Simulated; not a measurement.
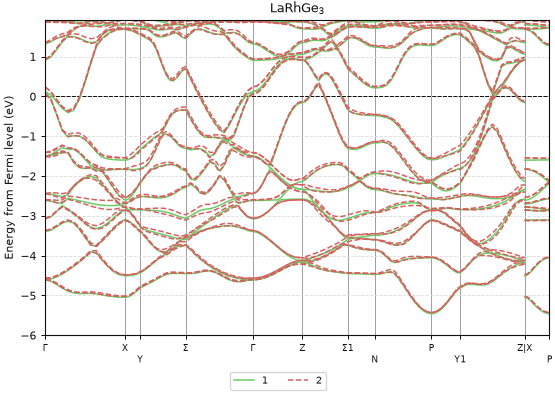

Band structures of LaRhGe3, space group I4mm, 5 atoms in the primitive cell (a = 4.432 Å, c = 10.101 Å (tetragonal axes)), by two methods on the same cell. Each is counted from its own Fermi level.

> Which curve is which? The methods: PBE, PBE+SOC.

1 is PBE; 2 is PBE+SOC. PBE gives a metal and PBE+SOC gives a metal. Spin-orbit coupling splits levels that are degenerate without it.

Settings. PBE: built-in PAW, no spin polarisation, no spin-orbit coupling, 9×9×9 k mesh, 420 eV cutoff, Fermi-Dirac smearing of 0.05 eV. PBE+SOC: built-in PAW, spin-orbit coupling, no magnetisation, 7×7×7 k mesh, 420 eV cutoff, Fermi-Dirac smearing of 0.05 eV.

In reduced coordinates of the cell that was run, X is (0, 0, 0.5), Y is (−0.096, 0.096, 0.5), Σ is (−0.298, 0.298, 0.298), Z is (0.5, 0.5, −0.5), Σ1 is (0.298, 0.702, −0.298), N is (0, 0.5, 0), P is (0.25, 0.25, 0.25) and Y1 is (0.5, 0.5, −0.096). The cell is a database's computed one.

Wall time of the runs with 5 atoms in the input: PBE band structure, 23 s; PBE band structure with spin-orbit coupling, 3 min. They ran on 2 threads of Intel Xeon Platinum 8488C (Sapphire Rapids). This isn't a like-for-like benchmark. The hosts were shared with other jobs. The program was a development build.
